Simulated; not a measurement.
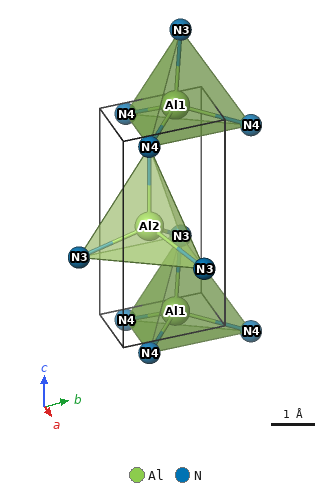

Fig. 1: The structure as given in the input (polyhedral view of the cell of the calculation, seen slightly off an axis; polyhedra are completed across the faces of the cell; atoms are numbered from 1 in the order of the input). An atom can appear more than once, as a periodic image.

**What a change does: single-point calculation on AlN**

System: AlN (Cm, 4 atoms in the cell).
Method of the first run: DFT PBE, scalar-relativistic, plane waves, PAW, no spin polarisation.

The structure derives from an entry of the Crystallography Open Database. Text and figures count atoms from 1; the logs count them from 0 in places.

The input, the first run:
```yaml
crystal:
  lattice:
    - [3.1110021516, 0.0, 0.0]
    - [-1.5555010758, 2.6942068945, 0.0]
    - [0.0, 0.0, 4.978]
  atoms:
    - { symbol: Al, position: [0.3333333333, 0.6666666667, 0.0] }
    - { symbol: Al, position: [0.6666666667, 0.3333333333, 0.5] }
    - { symbol: "N", position: [0.4040611426, 0.7020305713, 0.3727994529] }
    - { symbol: "N", position: [0.6666666667, 0.3333333333, 0.885] }
basis:
  ecutwfc: 420
kpoints:
  mp_grid: { grid: [12, 12, 6] }
hamiltonian:
  xc: pbe
scf:
  occupations: { method: gaussian, width: 0.05 }
output:
  forces: true
  stress: true
  eigenvalues: true
```

Launched with:
```bash
dft run input.yaml --threads 2 --pin off --max-ram 5120MiB --backend cpu --events-out ev --progress --plain --runs-dir out
```

Hardware: 2 threads of Arm Neoverse V2, 24 GiB of memory available, shared host.

Output, shortened to warnings, some set-up lines, iterations and results (the first run):
```
Basis set: ecut = 420 eV, 809 PW (Γ), exchange–correlation on 48×48×72 points (8 copies of the dense FFT grid, shifted against one another)
Symmetry: 2 space group operations
k-points: 242 of 864 (time reversal used)
Initial density: superposition of atomic densities (neutral atoms: chi_scale 0, normalization atom), corrected by the library's trained network
[...]
SCF iter   1: F=—  HF=-1848.257206 eV  |F-HF|=—  |Δ(HF+E_count)|=         —  Δρ=1.02e-3  dr2=2.44e-4  ethr=1.77e-3  ⟨swp⟩=5.5  Hψ=19016  notcnv=0
SCF iter   2: F=—  HF=-1848.257528 eV  |F-HF|=—  |Δ(HF+E_count)|=   3.22e-4  Δρ=4.65e-4  dr2=3.42e-5  ethr=1.53e-6  ⟨swp⟩=2.5  Hψ=6597  notcnv=0
SCF iter   3: F=—  HF=-1848.257413 eV  |F-HF|=—  |Δ(HF+E_count)|=   1.15e-4  Δρ=8.68e-5  dr2=1.40e-6  ethr=2.14e-7  ⟨swp⟩=2.4  Hψ=4880  notcnv=0
SCF iter   4: F=—  HF=-1848.257417 eV  |F-HF|=—  |Δ(HF+E_count)|=   3.60e-6  Δρ=1.68e-5  dr2=1.90e-7  ethr=8.77e-9  ⟨swp⟩=2.0  Hψ=4478  notcnv=0
SCF iter   5: F=-1848.257417 eV  HF=-1848.257417 eV  |F-HF|=2.85e-9  |Δ(HF+E_count)|=   9.43e-9  Δρ=5.25e-6  dr2=1.35e-8  ethr=1.19e-9  ⟨swp⟩=2.1  Hψ=4276  notcnv=0
SCF iter   6: F=-1848.257417 eV  HF=-1848.257417 eV  |F-HF|=3.28e-10  |Δ(HF+E_count)|=   2.24e-9  Δρ=1.30e-6  dr2=4.03e-10  ethr=8.43e-11  ⟨swp⟩=2.0  Hψ=9028  notcnv=0
SCF 1 converged in 6 iterations: F = -1848.257417 eV  dr2 = 4.03e-10
SCF converged after 6 iterations
Free energy (F): -1848.257417 eV
Harris-Foulkes:  -1848.257417 eV  (|F-HF|=3.28e-10)
Internal energy: -1848.257417 eV  (E = F + TS)
E sigma→0 (E₀):  -1848.257417 eV
Fermi energy:    9.299598 eV
--- Per-component energies (eV) ---
  E_band       = 30.625604
  E_kinetic    = 319.476015
  E_local      = -449.654580  (includes V_loc(G=0)·N_el)
  E_nonlocal   = 111.162124
  E_hartree    = 156.215587
  E_xc         = -203.832037
  E_vxc        = -216.120451  (∫ρ·V_xc dr)
  E_paw        = -1190.458202  (= ΣΔE_a)
  E_vpaw       = -46.669134  (= ΣTr[D̂ρ^β])
  E_aug_tail   = 0.000195  (compensation charges beyond the density's cutoff)
  E_ewald      = -591.166518
  E_smearing   = -0.000000  (= −TS)
  E_closure    = 0.000000  (closes the sum)
  Σ components = -1848.257417   (vs F -1848.257417, Δ=0.00e0)
--- Forces (eV/Å), atoms counted from 1 ---
  atom   1  Al     0.20410233     0.11783853    -0.16906517
  atom   2  Al     1.42805745     0.82448935     0.22968690
  atom   3  N     -1.72437267    -0.99556703     0.56117750
  atom   4  N      0.09220614     0.05323524    -0.62183904
  max |Σ_I F_I| component: 3.98e-5 eV/Å
--- Stress (GPa, compression-positive) ---
        2.703653      -5.474014       2.108543
       -5.474014       9.024500       1.217368
        2.108538       1.217365       6.475168
  P = ⅓ Tr σ = 6.0678 GPa (60.678 kbar)
```

The second run used a changed input.

The two runs side by side:

```tsv
quantity	the first run	the second run
outcome	converged	converged
free energy per atom (eV)	−462.0644	−462.1002
gap on the mesh (eV)	3.98	4.12
pressure (GPa)	6.07	4.87
largest force (eV/Å)	2.069	1.474
SCF iterations	6	6
irreducible k-points	242	242
plane waves at Γ	809	809
wall time (shared host)	4.8 s	4.8 s
```

Which change of the input explains these differences?

The change (lines with − go, lines with + come):
```diff
-    - { symbol: "N", position: [0.4040611426, 0.7020305713, 0.3727994529] }
+    - { symbol: "N", position: [0.3757700189, 0.6878850095, 0.3776796717] }
```

With the same functional and potentials, the second run lies 35.9 meV per atom lower. The gap on the mesh goes from 3.98 to 4.12 eV. The pressure goes from 6.07 to 4.87 GPa. The largest force goes from 2.069 to 1.474 eV/Å. The number of SCF iterations is the same.

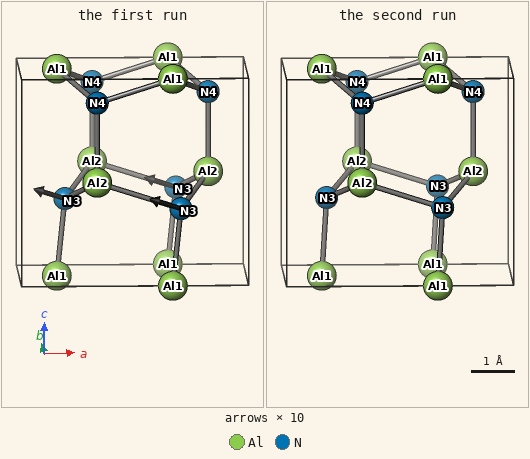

Fig. 2: The two input geometries at one scale (ball-and-stick view of the cell 2 times as large as that of the calculation, set on its symmetry axes, seen at an oblique angle). The black arrows on the first give the shifts of the atoms relative to the cell, magnified 10 times. N3 moves most: 0.080 Å. Al stays in place. The cell stays as it was. Among the contacts that change: Al2–N3 2.085 → 2.005 Å, Al1–N3 1.866 → 1.884 Å.

Output, shortened to warnings, some set-up lines, iterations and results (the second run):
```
Basis set: ecut = 420 eV, 809 PW (Γ), exchange–correlation on 48×48×72 points (8 copies of the dense FFT grid, shifted against one another)
Symmetry: 2 space group operations
k-points: 242 of 864 (time reversal used)
Initial density: superposition of atomic densities (neutral atoms: chi_scale 0, normalization atom), corrected by the library's trained network
[...]
SCF iter   1: F=—  HF=-1848.400645 eV  |F-HF|=—  |Δ(HF+E_count)|=         —  Δρ=9.17e-4  dr2=1.88e-4  ethr=1.77e-3  ⟨swp⟩=5.6  Hψ=18992  notcnv=0
SCF iter   2: F=—  HF=-1848.400947 eV  |F-HF|=—  |Δ(HF+E_count)|=   3.01e-4  Δρ=4.29e-4  dr2=2.62e-5  ethr=1.18e-6  ⟨swp⟩=2.4  Hψ=6573  notcnv=0
SCF iter   3: F=—  HF=-1848.400830 eV  |F-HF|=—  |Δ(HF+E_count)|=   1.17e-4  Δρ=8.12e-5  dr2=1.26e-6  ethr=1.64e-7  ⟨swp⟩=2.6  Hψ=4996  notcnv=0
SCF iter   4: F=—  HF=-1848.400833 eV  |F-HF|=—  |Δ(HF+E_count)|=   3.13e-6  Δρ=1.43e-5  dr2=1.26e-7  ethr=7.87e-9  ⟨swp⟩=2.0  Hψ=4492  notcnv=0
SCF iter   5: F=-1848.400833 eV  HF=-1848.400833 eV  |F-HF|=1.21e-9  |Δ(HF+E_count)|=   7.19e-9  Δρ=5.16e-6  dr2=1.09e-8  ethr=7.88e-10  ⟨swp⟩=2.1  Hψ=4268  notcnv=0
SCF iter   6: F=-1848.400833 eV  HF=-1848.400833 eV  |F-HF|=2.21e-10  |Δ(HF+E_count)|=   2.56e-9  Δρ=1.23e-6  dr2=3.86e-10  ethr=6.80e-11  ⟨swp⟩=2.0  Hψ=9187  notcnv=0
SCF 1 converged in 6 iterations: F = -1848.400833 eV  dr2 = 3.86e-10
SCF converged after 6 iterations
Free energy (F): -1848.400833 eV
Harris-Foulkes:  -1848.400833 eV  (|F-HF|=2.21e-10)
Internal energy: -1848.400833 eV  (E = F + TS)
E sigma→0 (E₀):  -1848.400833 eV
Fermi energy:    9.281956 eV
--- Per-component energies (eV) ---
  E_band       = 30.626654
  E_kinetic    = 319.260894
  E_local      = -448.601904  (includes V_loc(G=0)·N_el)
  E_nonlocal   = 110.987398
  E_hartree    = 155.831037
  E_xc         = -203.797200
  E_vxc        = -216.082865  (∫ρ·V_xc dr)
  E_paw        = -1190.390606  (= ΣΔE_a)
  E_vpaw       = -46.599401  (= ΣTr[D̂ρ^β])
  E_aug_tail   = 0.000194  (compensation charges beyond the density's cutoff)
  E_ewald      = -591.690646
  E_smearing   = -0.000000  (= −TS)
  E_closure    = 0.000000  (closes the sum)
  Σ components = -1848.400833   (vs F -1848.400833, Δ=0.00e0)
--- Forces (eV/Å), atoms counted from 1 ---
  atom   1  Al     0.13349487     0.07707330    -0.03106098
  atom   2  Al     1.04492415     0.60328724     0.12588242
  atom   3  N     -1.24052366    -0.71621667     0.34753250
  atom   4  N      0.06209545     0.03585083    -0.44240262
  max |Σ_I F_I| component: 4.87e-5 eV/Å
--- Stress (GPa, compression-positive) ---
        2.821948      -3.599194       1.523730
       -3.599194       6.977939       0.879726
        1.523714       0.879717       4.809122
  P = ⅓ Tr σ = 4.8697 GPa (48.697 kbar)
```
